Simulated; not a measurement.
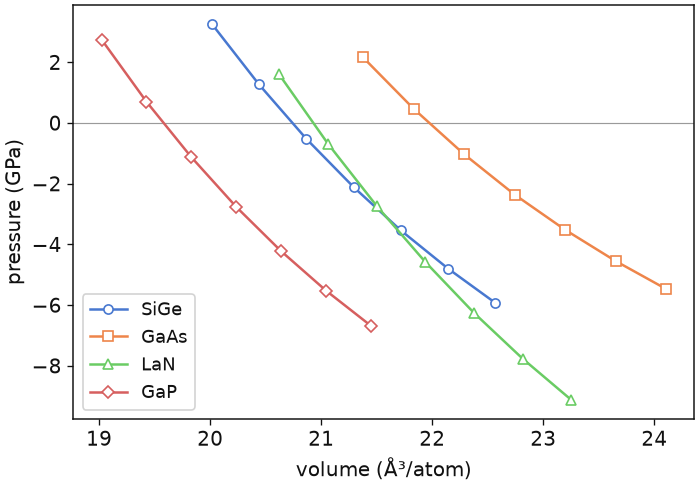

Pressure against volume, with one curve for each compound, for GaAs, GaP, LaN and SiGe (all in space group P6_3mc (No. 186)).

Settings that differ: SiGe: k mesh 8×8×4; GaAs: k mesh 8×8×4; LaN: k mesh 8×8×5; GaP: k mesh 8×8×4.

The fitted equilibrium volumes, smallest first, are GaP 19.576, SiGe 20.736, LaN 20.926, GaAs 21.967 Å³/atom. The fitted bulk moduli, smallest first, are GaAs 74.3, SiGe 85.0, GaP 90.0, LaN 106.8 GPa. For SiGe, the pressure falls from 3.27 GPa at volume 20.01 Å³/atom to −5.93 GPa at 22.57 Å³/atom, and changes sign near 20.74 Å³/atom. For GaAs, the pressure falls from 2.16 GPa at volume 21.38 Å³/atom to −5.47 GPa at 24.11 Å³/atom, and changes sign near 21.97 Å³/atom. For LaN, the pressure falls from 1.60 GPa at volume 20.62 Å³/atom to −9.13 GPa at 23.25 Å³/atom, and changes sign near 20.93 Å³/atom.

How it was computed, with an electronic-structure code: plane-wave DFT, no spin polarisation; energies at scaled volumes of the given cell, shape and fractions fixed, counted from the fit's minimum, third-order Birch-Murnaghan fit. Level: LDA.

```tsv
setting	value
occupations	Fermi–Dirac
smearing width	0.05 eV
potentials	built-in PAW
wave cutoff	420 eV
density cutoff	1680 eV
```

Caveats: shape and atomic fractions are frozen while scaling, which makes layered, chain and framework solids too stiff.

Time and hardware: 4 timed runs behind this (LDA equation of state; inputs of 4 atoms) took 24 to 34 s of wall time each, on 1 to 2 threads of various Arm Neoverse and Intel Xeon processors. The hosts were shared, so the times are rough. The program was a development build.
